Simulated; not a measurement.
## ZnS: band-structure calculation

ZnS (P6₃mc, 4 atoms in the cell), computed with DFT, PBEsol, all-electron LAPW, scalar-relativistic, no spin polarisation.

The structure derives from an entry of the Crystallography Open Database. It belongs to a series of runs on one base structure; here: equal xx and yy strain of -2 %. Figures and captions count atoms from 1; the log counts them from 0 in places.

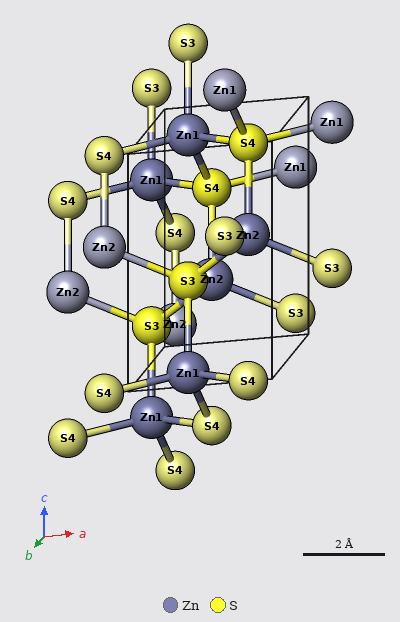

Fig. 1: The structure (ball-and-stick view of the cell of the calculation, repeated 1 × 2 × 1, seen at an oblique angle; neighbours outside the cell are drawn fainter; atoms are numbered from 1 in the order of the input). Near neighbours in the crystal (not all of them lie inside the picture): Zn has 4 S at 2.27 to 2.40 Å; S has 4 Zn at 2.27 to 2.40 Å.

## Summary

- outcome: converged
- space group (tolerance 0.01 Å): P6₃mc (186)
- electrons in bands: 68
- free energy: −119364.0760 eV
- Fermi energy: 9.066 eV
- gap on the k-point mesh: 2.26 eV
- pressure: 2.18 GPa
- largest force (length of the vector): 0.469 eV/Å
- hardware: 1 thread of Intel Xeon (Sapphire Rapids), 64 GiB of memory available, shared host
- wall time: 47 s
- peak memory: 0.43 GiB

## The input
```yaml
crystal:
  lattice:
    - [3.734778806, 0.0, 0.0]
    - [-1.867389403, 3.2344133234, 0.0]
    - [0.0, 0.0, 6.234]
  atoms:
    - { symbol: Zn, position: [0.3333333333, 0.6666666667, 0.0] }
    - { symbol: Zn, position: [0.6666666667, 0.3333333333, 0.5] }
    - { symbol: S, position: [0.3333333333, 0.6666666667, 0.385] }
    - { symbol: S, position: [0.6666666667, 0.3333333333, 0.885] }
kpoints:
  mp_grid: { grid: [8, 8, 5] }
  band_path:
    path:
      - [0.0, 0.0, 0.0]
      - [0.5, 0.0, 0.0]
      - [0.3333333333, 0.3333333333, 0.0]
      - [0.0, 0.0, 0.0]
      - [0.0, 0.0, 0.5]
      - [0.5, 0.0, 0.5]
      - [0.3333333333, 0.3333333333, 0.5]
      - [0.0, 0.0, 0.5]
      - [0.5, 0.0, 0.5]
    npoints: 5
scf:
  occupations: { method: fermi_dirac, width: 0.03 }
hamiltonian:
  xc: pbesol
  pseudopotentials: { kind: all_electron, lapw: { basis_error: 0.001 } }
output:
  forces: true
  stress: true
  eigenvalues: true
```

Command:
```bash
dft run input.yaml --threads 1 --pin off --max-ram 6144MiB --backend cpu --events-out ev --progress --plain --runs-dir out
```

## Log
```
LAPW: plane waves up to 8.907 Å⁻¹, error target 1.0e-3 eV per atom; small_component_spin mean_spin; S in spheres of 1.011 Å, 14 of its electrons in bands, Dirac shells []; Zn in spheres of 1.262 Å, 20 of its electrons in bands, Dirac shells [] (how accurate: hamiltonian.pseudopotentials.lapw.basis_error, Limitations)
Engine: dft, x86_64-unknown-linux-gnu
Pseudopotentials: kind: all_electron
Pseudopotential: Zn, LAPW, valence charge 20, lapw/all_electron/scalar/gaussian/Zn, Koelling and Harmon's equation, gaussian nucleus
Pseudopotential: S, LAPW, valence charge 14, lapw/all_electron/scalar/gaussian/S, Koelling and Harmon's equation, gaussian nucleus
Functional definition: PBEsol
  exchange = pbesol_x
  correlation = pbesol_c
Crystal: 4 atoms, lattice volume = 75.306 Å³
Basis set: ecut = 302.23357250661394 eV, 893 PW (Γ), exchange–correlation at level 2
Bands: 41, of which v1, the nominal top of the filled ones, is band 34 counted from 1 (33 counted from 0)
Symmetry: 12 space group operations
Space group: P63mc (ITA 186), of the structure as read, at distance tolerance 4.2e-5 Å
k-points: 30 of 320 (time reversal used)
Non-local potential: Zn, projectors of the file, none
Non-local potential: S, projectors of the file, none
Initial density: superposition of atomic densities (chi_scale 0.1, normalization cell, long waves kept (reshape's long-wave potential 0.00 eV rms))
Initial wavefunctions: plane waves of lowest kinetic energy (no species holds an atomic orbital)
Functional: x = pbesol(κ = 0.804, μ = 0.12345679012345678), c = pbesol(β = 0.046)
iter 1 solved again at ethr=2.75e-3 eV; its pass at ethr=1.00e-1 eV (dr2=1.87e0 eV) is discarded
SCF iter   1: F=—  HF=-119364.933281 eV  |F-HF|=—  |Δ(HF+E_count)|=         —  Δρ=4.03e-2  dr2=1.87e0  ethr=2.75e-3  ⟨swp⟩=2.0  Hψ=8352  notcnv=0
preconditioner: auto → Resta (q_TF=auto, 2.682 Å⁻¹)  ε∞=6.1  [insulator: Δε(μ)=2.462 eV  Ē_g=11.382 eV  σ=0.030 eV  W_gap=1.00  n_scr=22 (ndim 8)  ℏωp=25.7 eV  f_vac=0.090  D(μ)=0.00/eV (n_scr^D=0)  ε∞_Penn≈6.1]
SCF iter   2: F=—  HF=-119364.290673 eV  |F-HF|=—  |Δ(HF+E_count)|=   6.43e-1  Δρ=1.83e-2  dr2=3.40e-1  ethr=2.75e-3  ⟨swp⟩=2.9  Hψ=3619  notcnv=0
SCF iter   3: F=—  HF=-119364.150130 eV  |F-HF|=—  |Δ(HF+E_count)|=   1.41e-1  Δρ=1.33e-2  dr2=1.88e-1  ethr=4.99e-4  ⟨swp⟩=2.0  Hψ=3570  notcnv=0
SCF iter   4: F=—  HF=-119364.073717 eV  |F-HF|=—  |Δ(HF+E_count)|=   7.64e-2  Δρ=5.22e-3  dr2=2.40e-2  ethr=2.76e-4  ⟨swp⟩=2.9  Hψ=3610  notcnv=0
iter 5 solved again at ethr=1.34e-6 eV; its pass at ethr=3.53e-5 eV (dr2=9.08e-4 eV) is discarded
SCF iter   5: F=—  HF=-119364.075011 eV  |F-HF|=—  |Δ(HF+E_count)|=         —  Δρ=9.93e-4  dr2=9.04e-4  ethr=1.34e-6  ⟨swp⟩=2.0  Hψ=6090  notcnv=0
the basis was enlarged: its passes take 355.5 KiB over the memory plan, 1 of 1 planned eigensolver slots
SCF iter   6: F=—  HF=-119364.075782 eV  |F-HF|=—  |Δ(HF+E_count)|=   7.72e-4  Δρ=3.53e-4  dr2=1.38e-4  ethr=1.33e-6  ⟨swp⟩=3.0  Hψ=3436  notcnv=0
SCF iter   7: F=—  HF=-119364.075992 eV  |F-HF|=—  |Δ(HF+E_count)|=   2.10e-4  Δρ=8.27e-5  dr2=8.56e-6  ethr=2.03e-7  ⟨swp⟩=3.0  Hψ=3628  notcnv=0
SCF iter   8: F=—  HF=-119364.076007 eV  |F-HF|=—  |Δ(HF+E_count)|=   1.53e-5  Δρ=2.27e-5  dr2=5.75e-7  ethr=1.26e-8  ⟨swp⟩=3.0  Hψ=3670  notcnv=0
SCF iter   9: F=-119364.076008 eV  HF=-119364.076008 eV  |F-HF|=2.51e-8  |Δ(HF+E_count)|=   2.01e-7  Δρ=4.36e-6  dr2=1.64e-8  ethr=8.46e-10  ⟨swp⟩=3.0  Hψ=3561  notcnv=0
SCF 1 converged in 9 iterations: F = -119364.076008 eV  dr2 = 1.64e-8
```

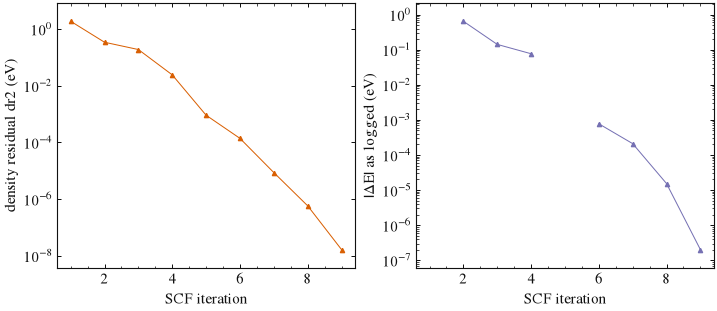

Fig. 2: Convergence of the self-consistent field: density residual dr2 and size of the energy change against the SCF iteration. The residual falls at every step.

```
NSCF: frozen V_eff on 41 k-points
SCF converged after 9 iterations
Free energy (F): -119364.076008 eV
Harris-Foulkes:  -119364.076008 eV  (|F-HF|=2.51e-8)
Internal energy: -119364.076008 eV  (E = F + TS)
E sigma→0 (E₀):  -119364.076008 eV
Fermi energy:    9.065882 eV
--- Per-component energies (eV) ---
  E_band       = -3725.380705
  E_kinetic    = 121243.697637
  E_xc         = -5185.436585
  E_electrostatic = -235422.337060  (all electrons and nuclei)
  E_smearing   = -0.000000  (= −TS)
  E_closure    = 0.000000  (closes the sum)
  E_atoms      = -119348.991226  (free atoms, spherical and without spin; not in F)
  Σ components = -119364.076008   (vs F -119364.076008, Δ=0.00e0)
  Basis errors (estimates in eV, not in F): energy 4.5e-4 per atom: plane waves 4.1e-4 (2.5e-4 summed), levels above the bands 7.5e-92, relativity 1.3e-8, radial functions 3.2e-5, core shells 2.5e-11; eigenvalues (radial functions only) 1.3e-6; not estimated: angular momenta, meshes, grids; target (lapw.basis_error) 1.0e-3; muffin-tin radii S 1.011 Å, Zn 1.262 Å
--- Forces (eV/Å), atoms counted from 1 ---
  atom   1  Zn     0.00000000     0.00000000     0.46934803
  atom   2  Zn     0.00000000    -0.00000000     0.46934803
  atom   3  S     -0.00000000     0.00000000    -0.46935412
  atom   4  S      0.00000000    -0.00000000    -0.46935412
  max |Σ_I F_I| component: 1.22e-5 eV/Å
--- Stress (GPa, compression-positive) ---
        3.948428       0.000000       0.000000
       -0.000000       3.948428       0.000000
        0.000000       0.000000      -1.362730
  P = ⅓ Tr σ = 2.1780 GPa (21.780 kbar)
--- Band table (eV; the first three rows and the last of 30) ---
  k-point 0: bands = ["-196.4566", "-196.4566", "-141.5084", "-141.5084", "-141.5084", "-141.5084", "-141.5046", "-141.5046", "-116.7855", "-116.7855", "-71.1182", "-71.1180", "-71.1140", "-71.1140", "-71.1139", "-71.1139", "-5.6024", "-4.6382", "1.3088", "1.3088", "1.3723", "1.3723", "1.4076", "1.8503", "1.8503", "1.9349", "1.9349", "2.0391", "2.4624", "7.0680", "7.0680", "7.8459", "7.9227", "7.9227", "10.1839", "11.0075", "14.1411", "14.1411", "14.1693", "15.4424", "15.4424"]
  k-point 1: bands = ["-196.4566", "-196.4566", "-141.5084", "-141.5084", "-141.5084", "-141.5084", "-141.5046", "-141.5046", "-116.7855", "-116.7855", "-71.1181", "-71.1180", "-71.1140", "-71.1140", "-71.1139", "-71.1139", "-5.5238", "-4.7472", "1.3127", "1.3127", "1.3640", "1.3640", "1.4014", "1.7018", "1.8601", "1.8601", "1.9287", "1.9287", "3.1371", "7.0329", "7.1433", "7.1433", "7.8339", "7.8339", "10.8753", "11.1078", "13.9517", "14.1964", "14.1964", "15.2221", "15.2221"]
  k-point 2: bands = ["-196.4566", "-196.4566", "-141.5084", "-141.5084", "-141.5084", "-141.5084", "-141.5046", "-141.5046", "-116.7855", "-116.7855", "-71.1181", "-71.1180", "-71.1140", "-71.1140", "-71.1140", "-71.1140", "-5.3068", "-5.0122", "1.3250", "1.3250", "1.3446", "1.3446", "1.4038", "1.4746", "1.8842", "1.8842", "1.9103", "1.9103", "4.2852", "5.6468", "7.3463", "7.3463", "7.6095", "7.6095", "11.3709", "11.5214", "14.1059", "14.4021", "14.4021", "14.7802", "14.7802"]
  k-point 29: bands = ["-196.4566", "-196.4566", "-141.5084", "-141.5084", "-141.5084", "-141.5084", "-141.5046", "-141.5046", "-116.7855", "-116.7855", "-71.1180", "-71.1180", "-71.1141", "-71.1141", "-71.1141", "-71.1141", "-4.3158", "-4.2699", "1.4489", "1.5119", "1.5286", "1.5853", "1.7134", "1.7207", "1.8569", "1.8588", "2.1920", "2.2499", "2.8447", "2.9867", "4.4909", "4.9770", "6.2568", "6.5047", "12.1565", "12.4981", "13.7178", "14.3386", "15.0832", "15.4915", "17.3875"]
```

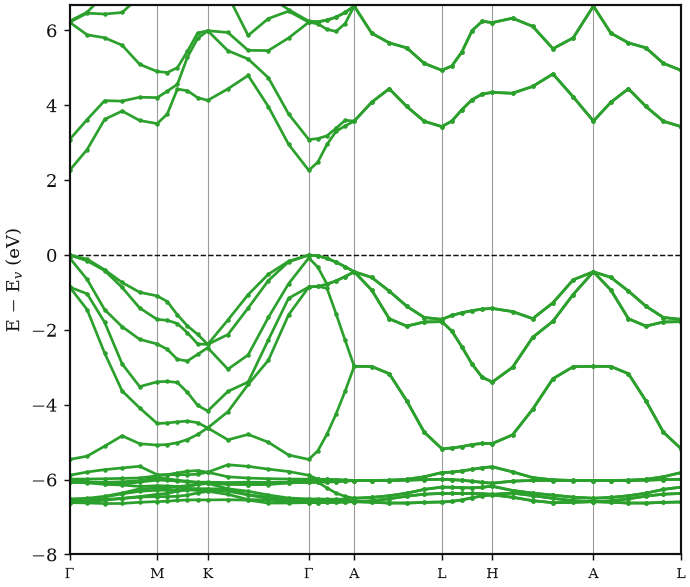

Fig. 3: Band structure along Γ–M–K–Γ–A–L–H–A–L, with energies from the valence-band top. There is a gap of 2.26 eV on this path, direct, at Γ.

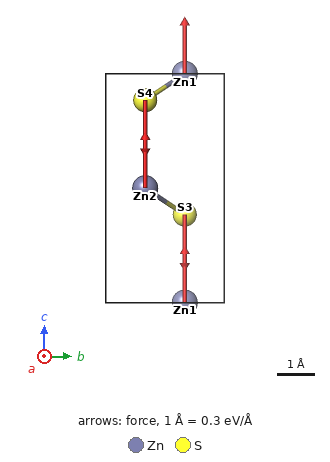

Fig. 4: Forces on the atoms as red arrows (ball-and-stick view of the cell of the calculation, along the a axis; atoms are numbered from 1 in the order of the input). The largest act on S3, S4 (0.47 eV/Å); Zn1, Zn2 (0.47 eV/Å). The geometry is not a stationary point of this energy.
